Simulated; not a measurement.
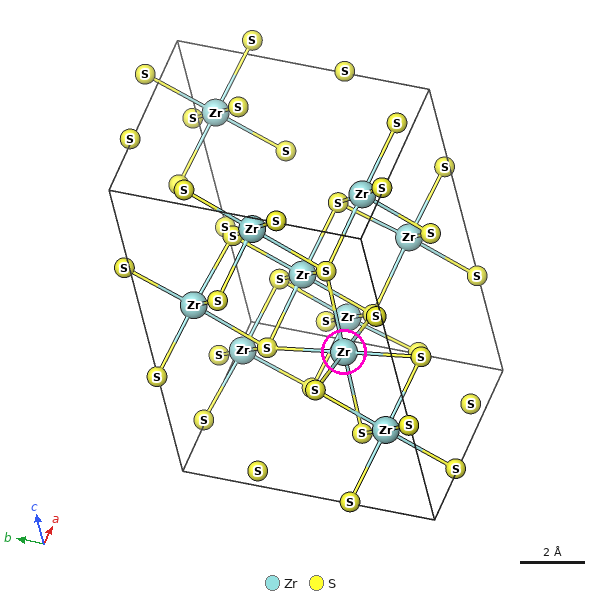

We look at a ball-and-stick model of the crystal from a general direction. The box is the supercell; atoms on or close to its faces, edges and corners are drawn wherever they repeat. The host is ZrS2, in a cell of 27 sites, and the cell is neutral. A ring marks the defect's site.

### What defect is present?

An interstitial zirconium atom. It is bonded to six S in a distorted octahedral arrangement at about 2.7 Å. Some metal-metal contacts may not be counted.

The atoms were relaxed in the host's cell with DFT PBE, scalar-relativistic, plane waves, PAW.

The PBE relaxation behind this (28 atoms in its input) took 93 s on 4 threads of Intel Xeon Platinum 8581C (Emerald Rapids), with a peak memory of 2.1 GiB. The machine was shared, and the program was a development build.
